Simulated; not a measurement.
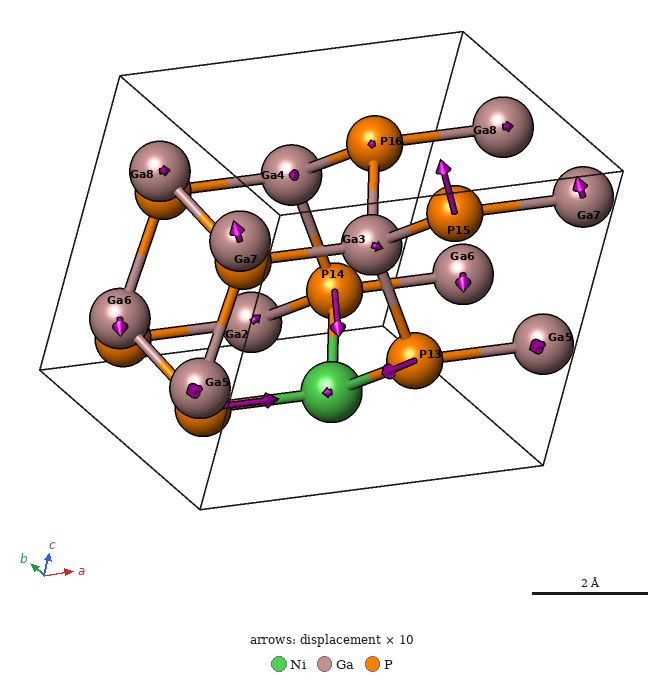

A relaxation of a defect cell of composition Ga7NiP8 (coarse preliminary run). The starting structure is drawn; purple arrows show the displacements, 10 times their true length.

The picture is a ball-and-stick view of the cell of the calculation, seen slightly off an axis.

Case: Ni on a Ga site (b), charge +0, atoms relaxed at the host's cell.

Theory: DFT PBE, scalar-relativistic, plane waves, PAW. Settings: plane-wave cutoff 420 eV; k-point mesh 1 × 1 × 1; occupations gaussian; smearing width 0.01 eV; collinear spin; atoms relaxed in a fixed cell; force threshold 0.025 eV/Å; at most 45 steps.

Which element moves most?

Answer. Phosphorus: up to 0.14 Å, against 0.04 Å for gallium.

Describe the change and its energy.

Answer. Over 3 geometry steps the energy falls by 0.283 eV per cell of the calculation. Largest force component: 1.1 eV/Å at the start, 0.012 eV/Å at the end. The largest move is that of a P atom, 0.14 Å along +a. Largest moves by element: P 0.14 Å, Ga 0.04 Å, Ni 0.02 Å. The cell stays as it was. Near-neighbour distances that change, for instance: Ni–P 2.392 → 2.231 Å, Ni–P 2.381 → 2.279 Å, Ga–P 2.392 → 2.427 Å, Ga–P 2.381 → 2.412 Å. Bond angles that change, for instance: P–Ga–P 109.2° → 114.7°, Ga–P–Ga 109.2° → 105.1°, Ni–P–Ga 109.8° → 113.6°. Cost: 9.2 s on 4 threads of Arm Neoverse V1, on a shared host, peak memory 0.59 GiB.

Limits of the set-up: the periodic images lie only 6.4 Å apart, so the values are limited by the cell's size.
